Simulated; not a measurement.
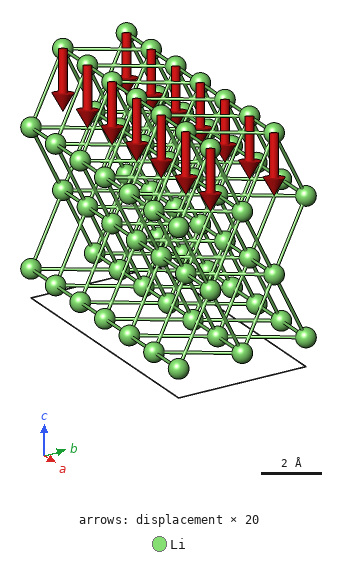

A constrained relaxation of a slab of composition Li (cut from the Im-3m phase). The starting structure is drawn; red arrows show the displacements, magnified 20 times.

The picture is a ball-and-stick view of the 1 × 2 repeat of the cell, outlined in the plane, without the vacuum, seen slightly off an axis.

Case: flat (1 1 0) slab. 12 atoms are held fixed.

Theory: DFT PBEsol, scalar-relativistic, plane waves, PAW. (plane-wave cutoff 420 eV; k-point mesh 3 × 14 × 1; occupations gaussian; smearing width 0.1 eV; no spin polarisation; dipole correction; atoms relaxed in a fixed cell; force threshold 0.02 eV/Å; at most 45 steps)

Question: What happened in the run?

Answer: After 1 geometry step the energy has fallen by 23.5 meV per cell of the calculation. Largest force component left free by the constraints: 0.073 eV/Å at the start, 0.011 eV/Å at the end. The largest moves, 0.11 Å, are those of Li atoms. The lattice vectors keep their values. Among the contacts that change: Li–Li 2.971 → 2.888 Å. Bond angles that change, for instance: Li–Li–Li 70.5° → 72.9°.

Run time: the PBEsol relaxation behind this (24 atoms in its input) took 99 s on 4 threads of Intel Xeon Platinum 8375C (Ice Lake), with a peak memory of 2.2 GiB. Launch command: `dft run input.yaml --threads 4 --pin off --max-ram 9216MiB --backend cpu --events-out ev --progress --plain --runs-dir out`. The host was shared with other jobs. The program was a development build.
